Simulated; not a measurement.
Molecular dynamics of CsGdCdSe3 (part 6 of 6)

CsGdCdSe3 (disordered cell, 18 atoms in the cell); DFT PBEsol, scalar-relativistic, plane waves, PAW, spin-polarised; cutoff 420 eV, 1×1×1 k-mesh, Gaussian smearing of 0.1 eV, collinear spins. The structure derives from an entry of the Crystallography Open Database. It belongs to a series of runs on one base structure; here: melt, thermostat set to 1870 K.

Geometry of the input (Å; fractional positions):
```
8.7930  0.0000  0.0000
0.0000  8.7930  0.0000
0.0000  0.0000  8.7930
Cd 0.1248  0.9141  0.5272
Cd 0.8662  0.0135  0.2176
Cd 0.0671  0.3188  -0.0077
Cs 0.4197  0.0875  0.9916
Cs 0.8497  0.4554  0.4229
Cs 0.3538  0.4302  0.5249
Gd 0.2874  0.6941  0.0983
Gd 0.8480  0.0643  0.7300
Gd 0.6823  0.5772  0.9498
Se 0.8130  0.7717  0.6696
Se 0.1320  0.1690  0.7161
Se 0.7677  0.2321  -0.0227
Se 0.7617  0.7537  0.1960
Se 0.3548  -0.1107  0.3478
Se 0.4551  0.4442  0.1400
Se 0.0228  0.6043  0.9475
Se 0.4330  0.7260  0.8269
Se 0.0980  0.1733  0.2513
```

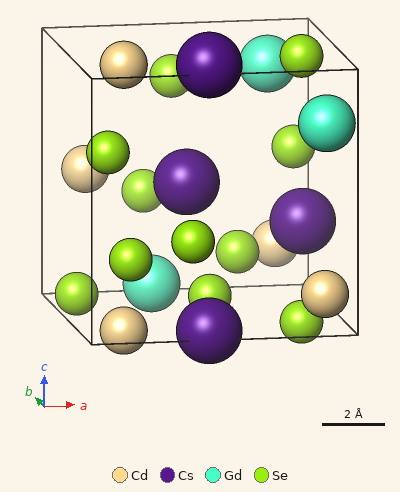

Figure 1. The geometry at step 120 of the log (spheres-only view of the cell of the calculation, seen slightly off an axis).

## File populations.tsv
```
# site	symbol	l	j	q_up	q_dn
# orbitals = lowdin
# n_electrons = 285.000000
# spilling = 0.004039
# projection_atom_Gd: [Kr 4d10] 4f7 5s2 5p6 5d1 6s2
0	Cd	0_4S	-	0.998497	0.998479
0	Cd	0_5S	-	0.619740	0.613770
0	Cd	1_4P	-	2.999154	2.999133
0	Cd	2_4D	-	4.988425	4.988536
1	Cd	0_4S	-	0.997523	0.997505
1	Cd	0_5S	-	0.503768	0.508384
1	Cd	1_4P	-	2.999053	2.999030
1	Cd	2_4D	-	4.986609	4.986189
2	Cd	0_4S	-	0.997522	0.997515
2	Cd	0_5S	-	0.449901	0.445326
2	Cd	1_4P	-	2.998888	2.998864
2	Cd	2_4D	-	4.982957	4.982471
3	Cs	0_5S	-	0.976182	0.975336
3	Cs	0_6S	-	0.167876	0.164761
3	Cs	1_5P	-	2.961901	2.960102
4	Cs	0_5S	-	0.982497	0.982211
4	Cs	0_6S	-	0.162738	0.161233
4	Cs	1_5P	-	2.982206	2.982036
5	Cs	0_5S	-	0.984801	0.984666
5	Cs	0_6S	-	0.136021	0.129857
5	Cs	1_5P	-	2.990210	2.990113
6	Gd	0_5S	-	0.987704	0.989027
6	Gd	0_6S	-	0.259655	0.233153
6	Gd	1_5P	-	2.990319	2.985494
6	Gd	2_5D	-	1.066452	0.894326
6	Gd	3_4F	-	6.995179	0.163694
7	Gd	0_5S	-	0.989286	0.990618
7	Gd	0_6S	-	0.255895	0.225936
7	Gd	1_5P	-	2.990916	2.984648
7	Gd	2_5D	-	1.074024	0.893492
7	Gd	3_4F	-	6.993703	0.201201
8	Gd	0_5S	-	0.990311	0.991769
8	Gd	0_6S	-	0.263915	0.239955
8	Gd	1_5P	-	2.993649	2.989556
8	Gd	2_5D	-	0.984964	0.812434
8	Gd	3_4F	-	6.996736	0.167271
9	Se	0_4S	-	0.905548	0.903783
9	Se	1_4P	-	2.368248	2.375641
9	Se	2_3D	-	4.999854	4.999848
10	Se	0_4S	-	0.929285	0.927782
10	Se	1_4P	-	2.408227	2.427401
10	Se	2_3D	-	4.999943	4.999939
11	Se	0_4S	-	0.911150	0.910607
11	Se	1_4P	-	2.438082	2.441415
11	Se	2_3D	-	4.999847	4.999842
12	Se	0_4S	-	0.937519	0.935723
12	Se	1_4P	-	2.378538	2.393252
12	Se	2_3D	-	4.999933	4.999930
13	Se	0_4S	-	0.959840	0.958503
13	Se	1_4P	-	2.236202	2.253302
13	Se	2_3D	-	4.999664	4.999663
14	Se	0_4S	-	0.901837	0.899839
14	Se	1_4P	-	2.385233	2.403947
14	Se	2_3D	-	4.999625	4.999619
15	Se	0_4S	-	0.911482	0.910381
15	Se	1_4P	-	2.414908	2.424951
15	Se	2_3D	-	4.999745	4.999741
16	Se	0_4S	-	0.922083	0.920553
16	Se	1_4P	-	2.370705	2.405292
16	Se	2_3D	-	4.999703	4.999697
17	Se	0_4S	-	0.970939	0.970911
17	Se	1_4P	-	2.366380	2.365542
17	Se	2_3D	-	4.999935	4.999935
```

## Trajectory as extended XYZ (Å, eV, eV/Å), 5 of the 241 frames kept, from step=0 to step=240
```
18
Lattice="8.7930 0.0000 0.0000 0.0000 8.7930 0.0000 0.0000 0.0000 8.7930" Properties=species:S:1:pos:R:3:forces:R:3 step=0 time_fs=0.0 energy=-117826.54556 temperature=1766.1 pressure_GPa=0.30
Cd    1.0974    8.0377    4.6354    0.2234  -0.0644   0.0215
Cd    7.6165    0.1186    1.9138    0.0211  -0.1533  -0.4339
Cd    0.5901    2.8034   -0.0677   -0.2579   0.1231   0.0665
Cs    3.6900    0.7697    8.7191   -0.1301   0.0373   0.1537
Cs    7.4718    4.0045    3.7183   -0.0074   0.1565  -0.1686
Cs    3.1105    3.7825    4.6157   -0.0776   0.2240   0.0656
Gd    2.5271    6.1035    0.8640    0.0092  -0.3061  -0.1514
Gd    7.4567    0.5658    6.4186    0.0213  -0.1379   0.1687
Gd    5.9994    5.0751    8.3514    0.1771   0.2396   0.2687
Se    7.1484    6.7854    5.8881    0.3760   0.1889  -0.1683
Se    1.1604    1.4862    6.2964    0.0248  -0.2021  -0.0756
Se    6.7507    2.0407   -0.1997   -0.1625   0.1184  -0.2555
Se    6.6979    6.6275    1.7234   -0.4738   0.3103   0.1503
Se    3.1194   -0.9736    3.0584   -0.4035  -0.5440   0.2557
Se    4.0018    3.9059    1.2309    0.2245  -0.0372   0.1521
Se    0.2008    5.3140    8.3312    0.2537  -0.2262  -0.1142
Se    3.8073    6.3833    7.2707    0.3729   0.0806  -0.0710
Se    0.8615    1.5239    2.2098   -0.1911   0.1929   0.1358
18
Lattice="8.7930 0.0000 0.0000 0.0000 8.7930 0.0000 0.0000 0.0000 8.7930" Properties=species:S:1:pos:R:3:forces:R:3 step=60 time_fs=180.0 energy=-117824.79512 temperature=1365.4 pressure_GPa=-1.46
Cd    0.9324    7.6139    4.3422    0.8446   0.7138  -0.0458
Cd    7.4958   -0.1084    1.8383    0.3647   0.1720   0.0274
Cd    0.8219    2.7000    0.0696   -0.3709   0.3381  -0.1853
Cs    3.7254    0.8729    8.6099   -0.0330  -0.0862  -0.0914
Cs    7.5250    3.5771    3.5258    0.3727   0.3804  -0.1698
Cs    3.7951    3.5672    4.5795   -0.4092   0.0535   0.0370
Gd    3.1590    6.4419    1.0211   -0.4002  -1.1784  -0.3366
Gd    7.4534    0.7778    6.7962    0.9632   0.0032  -0.0595
Gd    6.2662    5.4052    8.3177    0.3557  -0.5411  -0.2557
Se    7.5922    7.1315    5.5895   -0.2040  -0.3415  -0.0331
Se    1.1397    1.7116    6.2614   -0.4912   0.2569   0.8857
Se    6.9428    2.1838    0.3287    0.3705  -0.6553  -0.1447
Se    6.0365    6.5162    1.9715    0.1077   0.5778   0.1075
Se    3.5383   -0.7287    3.4601   -1.1263  -0.2376  -0.5115
Se    4.3823    3.8358    0.9465   -0.4959   1.2835   0.3303
Se    0.4793    5.3707    9.0953    0.3537  -0.2097   0.2741
Se    4.1190    6.5366    6.9450    0.4201   0.1338   1.2294
Se    1.4100    1.2215    2.7570   -0.6222  -0.6634  -1.0580
18
Lattice="8.7930 0.0000 0.0000 0.0000 8.7930 0.0000 0.0000 0.0000 8.7930" Properties=species:S:1:pos:R:3:forces:R:3 step=120 time_fs=360.0 energy=-117822.61858 temperature=1988.7 pressure_GPa=0.92
Cd    1.2301    7.7238    4.2942   -0.7578  -0.1239   0.6714
Cd    7.7110    0.0502    1.3921    0.0907  -0.7487  -0.0373
Cd    1.5016    2.3890   -0.0429   -1.0807   1.2499  -0.4301
Cs    4.0090    0.7009    8.9755    1.1446   1.9704   1.4136
Cs    7.6809    3.8072    3.0839   -0.0104  -0.0328   0.1926
Cs    3.7065    3.0827    4.6629    0.1658   0.3022  -0.0572
Gd    3.1490    6.2827    0.7126    0.1051  -1.4708   1.1491
Gd    7.8696    0.5631    6.9336   -0.0298  -0.8795  -0.4683
Gd    6.8666    5.6921    7.9645   -0.2691  -0.5457   0.6815
Se    7.8808    6.5418    5.0237    0.0792   1.1527   1.1613
Se    0.9121    2.0278    5.9401    0.2938   0.0260   0.4265
Se    7.3675    2.3547    0.0456   -0.0673  -0.0516  -0.2157
Se    6.0551    6.6396    1.5905    0.0222   0.6889   0.3029
Se    3.3193   -0.1394    3.3170    0.2352  -0.5094  -0.2973
Se    4.6077    3.7872    0.7345   -0.4523   1.5754  -0.0370
Se    0.5018    5.3606    9.4357    0.2789  -0.1131  -0.6071
Se    3.9868    7.2890    7.3533    0.8303  -2.2122  -3.4576
Se    1.5320    1.3204    2.5048   -0.5779  -0.2779  -0.3911
18
Lattice="8.7930 0.0000 0.0000 0.0000 8.7930 0.0000 0.0000 0.0000 8.7930" Properties=species:S:1:pos:R:3:forces:R:3 step=180 time_fs=540.0 energy=-117824.23696 temperature=2046.8 pressure_GPa=2.17
Cd    1.0307    7.7703    4.3194    0.7364   0.6889  -0.3287
Cd    8.2529   -0.2845    1.3739    0.0516   0.1910  -0.1607
Cd    1.3690    2.8055   -0.1323   -0.2566  -2.1146  -1.6741
Cs    4.7871    0.8151    8.6869   -1.2677  -0.7073   0.1357
Cs    7.6882    4.0787    3.1594    0.0659  -0.5572   0.3890
Cs    3.7481    3.1008    4.3163    0.1633   0.2993   0.4354
Gd    3.1915    6.2117    0.6357    1.6369   0.6106   0.6090
Gd    7.7784    0.2657    6.6382   -0.1740   0.3835   0.8276
Gd    6.5864    5.3824    8.3055    1.2597   0.9615  -0.7702
Se    8.0215    6.6350    5.4657   -0.7266  -0.5335   0.8277
Se    1.1016    1.5393    6.0300    0.8088   0.3221  -0.0757
Se    7.4516    2.2103    0.0840    1.3155  -0.5391  -0.5669
Se    6.3245    6.7685    1.9261   -0.3191   0.3609  -0.5419
Se    3.1616   -0.5493    2.9916    0.0066   0.7543  -0.6035
Se    4.8115    3.9321    0.4399   -2.0928  -0.5860   1.3550
Se    0.9849    4.9380    9.5790   -1.8592   1.3140   0.6038
Se    4.2266    6.5965    7.0690    0.7434   0.2832  -0.7494
Se    2.1113    1.5808    2.0452   -0.0920  -1.1316   0.2877
18
Lattice="8.7930 0.0000 0.0000 0.0000 8.7930 0.0000 0.0000 0.0000 8.7930" Properties=species:S:1:pos:R:3:forces:R:3 step=240 time_fs=720.0 energy=-117823.79945 temperature=2435.5 pressure_GPa=2.12
Cd    0.8540    7.9720    3.8480    0.4725  -0.3570   1.8055
Cd    8.8873   -0.4236    1.3776   -1.2189  -0.3011  -0.9379
Cd    1.5433    2.8587    0.0027    0.4458  -1.5844  -1.4428
Cs    4.5334    0.5496    8.6160   -0.0830   1.1908   0.7835
Cs    7.6322    3.9847    2.7192   -0.0674  -0.6867   0.7538
Cs    3.8893    3.0942    3.9569   -0.2404   0.0150   0.5449
Gd    3.3074    6.1141    0.5106    0.2010   1.9441  -0.2372
Gd    7.8451    0.2941    6.6668    0.3564  -0.0366  -1.1749
Gd    6.5160    5.5034    7.9812    0.2930  -0.0197  -0.4724
Se    8.2525    6.6261    5.9441    0.0328  -1.5438   0.0638
Se    1.4737    1.2297    6.3808    0.6978   0.3479  -0.0227
Se    7.4337    2.1027   -0.3839   -0.1132   1.1885   1.5158
Se    6.7214    6.7785    1.6049   -0.5220   0.9751  -0.7939
Se    3.6812   -0.7784    3.0268   -0.9067   0.4359  -0.7060
Se    4.5186    3.8824    0.6450    0.6734  -0.6437  -0.0320
Se    0.8882    5.0770    9.4103   -1.0919   1.3747   0.0769
Se    4.3146    7.0732    6.7246    0.5496  -2.0041   0.3889
Se    2.0619    1.1094    2.0361    0.5210  -0.2947  -0.1134
```

## Results in brief

- outcome: finished
- mean temperature over the second half: 1905 K
- trajectory: 240 steps, 720 fs
- ensemble: nvt_langevin
- temperature in the input: 1870 K
- time step: 3.0 fs
- electrons treated: 285
- potential energy (free energy of the electrons) (last step): −117823.7994 eV
- Fermi energy (last step): 5.952 eV
- gap on the k-point mesh (last step): 0.36 eV
- net moment of the cell (last step): 20.99 μB
- integrated absolute moment (last step): 21.38 μB
- pressure (without the kinetic term) (last step): 1.23 GPa
- largest force (length of the vector) (last step): 2.189 eV/Å
- hardware: 8 threads of AMD EPYC (Zen 5), 32 GiB of memory available, shared host
- wall time: 7.1 min (CPU time 49 min)
- peak memory: 1.4 GiB

## Remarks

The k-point mesh is coarse (a preliminary or cheap run), so energies and forces are approximate. The electronic state found may not be the lowest one. Warnings of the run: the SCF threshold is loose for the printed forces; the SCF threshold is looser than advised for the printed stress. So coarse a mesh can miss the band edges, so the true gap of this method can be much smaller, or zero. Semilocal DFT without U tends to delocalise the f electrons of such compounds and to underestimate the gap.
